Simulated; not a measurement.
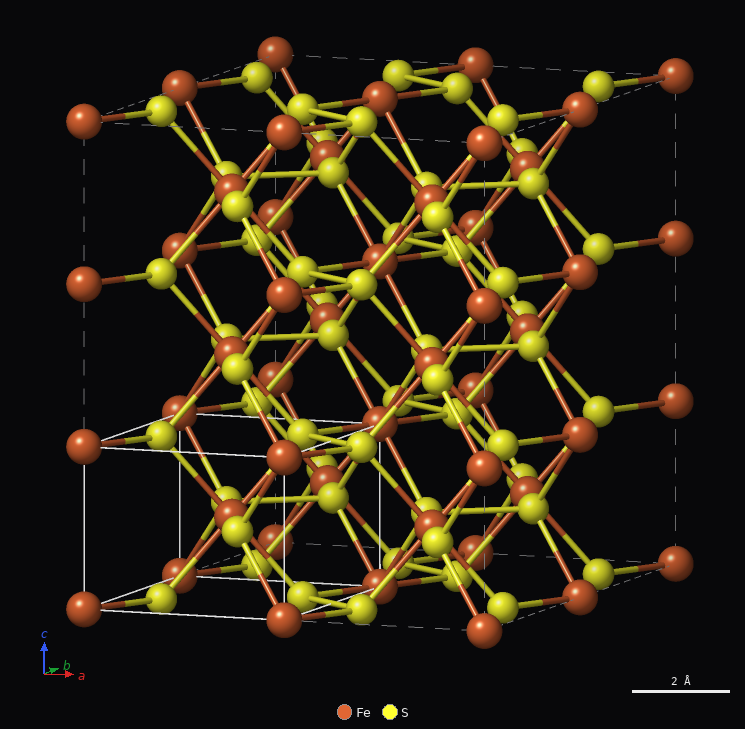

Ball-and-stick representation of a periodic structure, projected slightly off an axis. One conventional unit cell is drawn solid; the view covers 2×2×3 cells.

FeS2, space group Pnnm (No. 58), a = 4.44 Å, b = 5.41 Å, c = 3.39 Å, α = 90.00°, β = 90.00°, γ = 90.00°.

Electronic-structure method: DFT PBE, scalar-relativistic, plane waves, PAW. Parameters: an energy cutoff of 420 eV, k-point mesh 6×6×8, Gaussian smearing of 0.02 eV, no spin polarisation (a spin-restricted run, not always the ground state).

How large a gap does the method give, if there is one?

Answer. A semiconductor at this level, with a gap of 0.90 eV on the k-mesh (the true edges may lie between mesh points, so the gap can be somewhat smaller).

Starting structure: a structure as deposited in the Crystallography Open Database. The final geometry of a relaxation with DFT PBE, scalar-relativistic, plane waves, PAW is shown.

Cost: the PBE cell relaxation behind this (6 atoms in its input) needed 38 s of wall time on 2 threads of Arm Neoverse V2, with a peak memory of 0.47 GiB. The host was shared with other jobs. The program was a development build.
